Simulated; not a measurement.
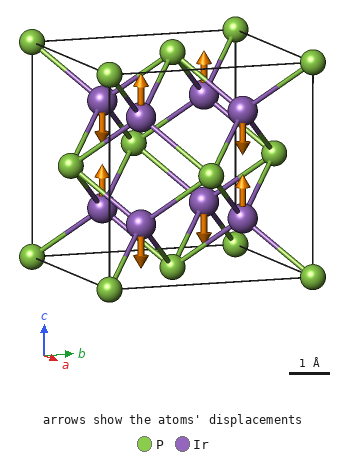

The lowest optical mode of a crystal of PIr₂, space group Fm-3m (No. 225), at the zone centre. Displacements are drawn as orange arrows; their common scale and sign are arbitrary. Style: ball-and-stick. Shown: the conventional cell (4 times the calculation's cell), slightly off an axis. Lengths and directions refer to the drawn axes.

All numbers below come from an electronic-structure code, DFT PBEsol, scalar-relativistic, plane waves, PAW. Settings: plane-wave cutoff 420 eV; k-point mesh 14 × 14 × 14; occupations fermi dirac; smearing width 0.15 eV; no spin polarisation.

The frequencies depend somewhat on the k-mesh and the smearing.

Q: Is the structure stable against all modes at this point?

A: Yes: this softest mode has a real frequency, and so have all others here. That speaks for this wave vector alone: the rest of the zone isn't judged here. This is the T₂g mode (triply degenerate; one member of the set is drawn) at 22.8 meV, the lowest optical level, Raman-active by symmetry. The P atoms stay at rest; atoms of one kind move against one another, with no net shift of their sublattice.

Timing: a run of the PBEsol phonon calculation behind this took 65 s of wall time on one thread of Arm Neoverse V2, with a peak memory of 0.93 GiB. Command: `dft run input.yaml --threads 1 --pin off --max-ram 3072MiB --backend cpu --events-out ev --progress --plain --runs-dir out`. The host was shared, so the time is rough. The program was a development build.
